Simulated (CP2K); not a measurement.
**A series of single points on BN**

System: BN (2 atoms in the cell).
Method: Kohn-Sham DFT of a periodic cell, PBE, GTH-PBE with UZH-TZVP basis, no spin polarisation (CP2K 2026.2).

The 6 runs differ only in the geometry, by an even scaling of the cell at fixed fractional positions. The structure derives from a Materials Project entry.

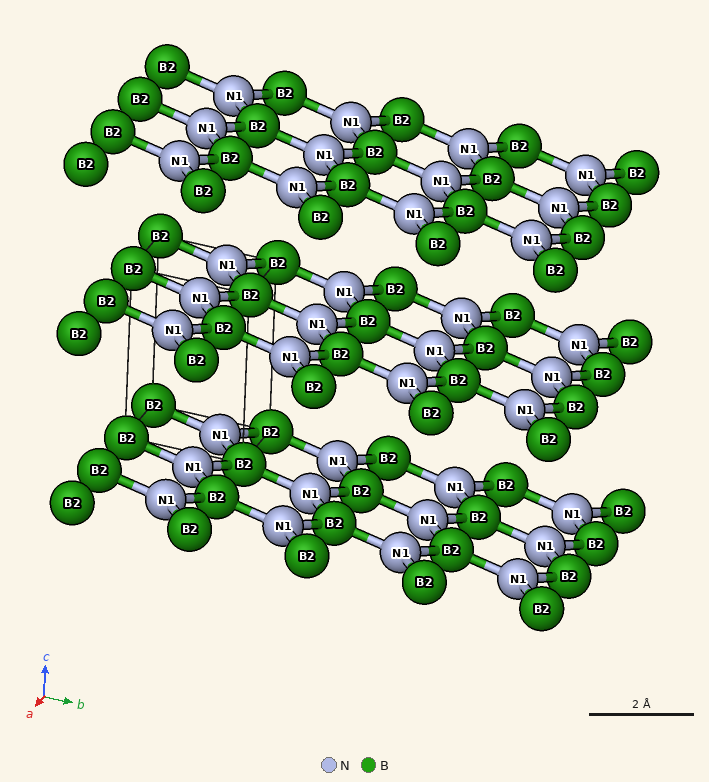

Figure 1. The structure of run 4 (ball-and-stick view of the cell of the calculation, set on other vectors, repeated 3 × 4 × 2, seen slightly off an axis; atoms are numbered from 1 in the order of the input).

**Input of run 4**
```
&GLOBAL
  PROJECT bn_eos
  RUN_TYPE ENERGY_FORCE
  PRINT_LEVEL LOW
&END GLOBAL
&FORCE_EVAL
  METHOD QS
  STRESS_TENSOR ANALYTICAL
  &DFT
    BASIS_SET_FILE_NAME BASIS_MOLOPT_UZH
    POTENTIAL_FILE_NAME POTENTIAL_UZH
    WFN_RESTART_FILE_NAME previous-RESTART.kp
    &MGRID
      CUTOFF 450
      REL_CUTOFF 60
      NGRIDS 5
    &END MGRID
    &QS
      METHOD GPW
      EPS_DEFAULT 1.0E-10
    &END QS
    &KPOINTS
      SCHEME MONKHORST-PACK 13 13 9
      GAMMA_CENTERED T
      SYMMETRY T
      SYMMETRY_BACKEND SPGLIB
    &END KPOINTS
    &SCF
      SCF_GUESS RESTART
      EPS_SCF 1.0E-6
      MAX_SCF 100
      ADDED_MOS 10
      CHOLESKY OFF
      EPS_EIGVAL 1.0E-7
      &DIAGONALIZATION ON
        ALGORITHM STANDARD
      &END DIAGONALIZATION
      &MIXING ON
        METHOD BROYDEN_MIXING
        ALPHA 0.4
        BETA 1.5
        NBUFFER 8
      &END MIXING
      &SMEAR ON
        METHOD FERMI_DIRAC
        ELECTRONIC_TEMPERATURE [K] 580.226
      &END SMEAR
    &END SCF
    &XC
      &XC_FUNCTIONAL
        &GGA_X_PBE
        &END GGA_X_PBE
        &GGA_C_PBE
        &END GGA_C_PBE
      &END XC_FUNCTIONAL
    &END XC
    &PRINT
      &KPOINTS ON
      &END KPOINTS
      &MULLIKEN ON
      &END MULLIKEN
      &MO ON
        ENERGIES T
        OCCUPATION_NUMBERS T
        &EACH
          QS_SCF 0
        &END EACH
        ADD_LAST NUMERIC
      &END MO
    &END PRINT
  &END DFT
  &SUBSYS
    &CELL
      ABC 2.5246509505 2.5246509505 3.2954376784
      ALPHA_BETA_GAMMA 101.1070455662 101.1070455678 119.8073645179
      PERIODIC XYZ
    &END CELL
    &COORD
      N   0.6452934501 -0.3507538027 2.9969160010
      B   1.2378509554 2.1525176264 0.0054948587
    &END COORD
    &KIND N
      BASIS_SET TZVP-MOLOPT-PBE-GTH-q5
      POTENTIAL GTH-PBE-q5
    &END KIND
    &KIND B
      BASIS_SET TZVP-MOLOPT-PBE-GTH-q3
      POTENTIAL GTH-PBE-q3
    &END KIND
    &PRINT
      &ATOMIC_COORDINATES ON
      &END ATOMIC_COORDINATES
      &CELL ON
      &END CELL
    &END PRINT
  &END SUBSYS
  &PRINT
    &FORCES ON
    &END FORCES
    &STRESS_TENSOR ON
    &END STRESS_TENSOR
  &END PRINT
&END FORCE_EVAL
```

Command:
```bash
OMP_NUM_THREADS=1 cp2k.psmp -i bn_eos.inp -o bn_eos.out
```

Lattice vectors (Å) and fractional positions of run 4:
```
   2.524651    0.000000    0.000000
  -1.254967    2.190644    0.000000
  -0.634842   -1.095322    3.042557
N   0.668506  0.332385  0.984999
B   0.979643  0.983499  0.001806
```

Run 2 has the same physical settings and fractional positions; its lattice vectors (Å) are:
```
   2.474144    0.000000    0.000000
  -1.229861    2.146819    0.000000
  -0.622142   -1.073409    2.981690
```

**Results, with one run withheld**

```csv
run,volume per atom (Å³),"free energy per atom, from the lowest run given (meV)",pressure (GPa),gap on the mesh (eV)
1,7.754,46.26,23.94,2.81
2,7.919,?,?,?
3,8.084,10.82,10.87,2.83
4,8.414,0.00,−0.04,2.85
5,8.579,2.52,−4.80,2.86
6,8.744,9.74,−9.15,2.86
```

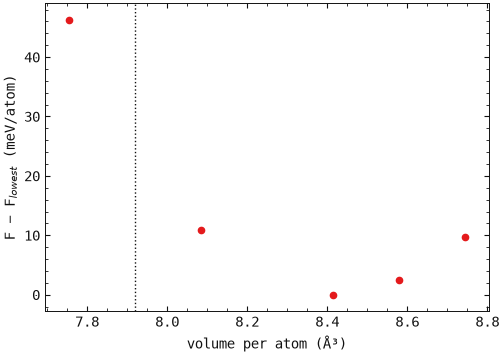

Figure 2. Free energy per atom of the runs given; the dotted line marks run 2.

Fit the runs given and predict run 2.

A cubic polynomial in V^(−2/3) (the Birch–Murnaghan form), fitted to the 5 runs given, misses them by under 0.01 meV per atom. With x = V^(−2/3) − 0.24390 Å⁻², it reads F = 1.1789 + 1099.2 x + 2.5521e+05 x² − 2.3258e+05 x³ (meV per atom). At run 2 it gives 25.18 meV per atom, and the run itself gives 25.18. The slope of the fit gives a pressure −dF/dV of 17.11 GPa there, and the run prints 17.11 GPa. The fit has its minimum at 8.413 Å³ per atom, where V d²F/dV² gives 254 GPa. Cell shape and fractional positions are held, so this is the stiffness under even scaling; the relaxed bulk modulus wasn't computed and can be far lower in a crystal of layers, chains or molecules like this one. The gap on the mesh goes, without turning, from 2.81 eV in run 1 to 2.86 eV in run 6; run 2 has 2.82 eV. These are gaps of this functional on this mesh, which can miss the band edges; they aren't the measured gap.

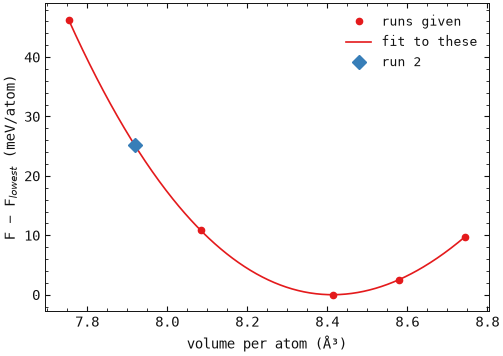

Figure 3. The fit and the withheld run.

**Some lines of the output (run 2)**
```
[...]
 MO| Band gap:            0.190232 a.u.          5.176469 eV
 MO| Band gap:            0.197748 a.u.          5.380990 eV
 MO| Band gap:            0.211606 a.u.          5.758092 eV
 MO| Band gap:            0.228753 a.u.          6.224690 eV
 MO| Band gap:            0.232596 a.u.          6.329250 eV
 MO| Band gap:            0.217366 a.u.          5.914826 eV
 MO| Band gap:            0.201676 a.u.          5.487877 eV
 MO| Band gap:            0.192077 a.u.          5.226681 eV
 MO| Band gap:            0.188451 a.u.          5.128002 eV
 MO| Band gap:            0.203504 a.u.          5.537636 eV
 MO| Band gap:            0.208779 a.u.          5.681156 eV
 MO| Band gap:            0.218855 a.u.          5.955345 eV
 MO| Band gap:            0.229477 a.u.          6.244383 eV
 MO| Band gap:            0.227565 a.u.          6.192353 eV
```

Timing: 6 timed runs behind this (PBE single point; inputs of 2 atoms) needed 62 to 67 s of wall time each (median 64 s), on one thread of Arm Neoverse V2. The hosts were shared with other jobs, which can slow a run.
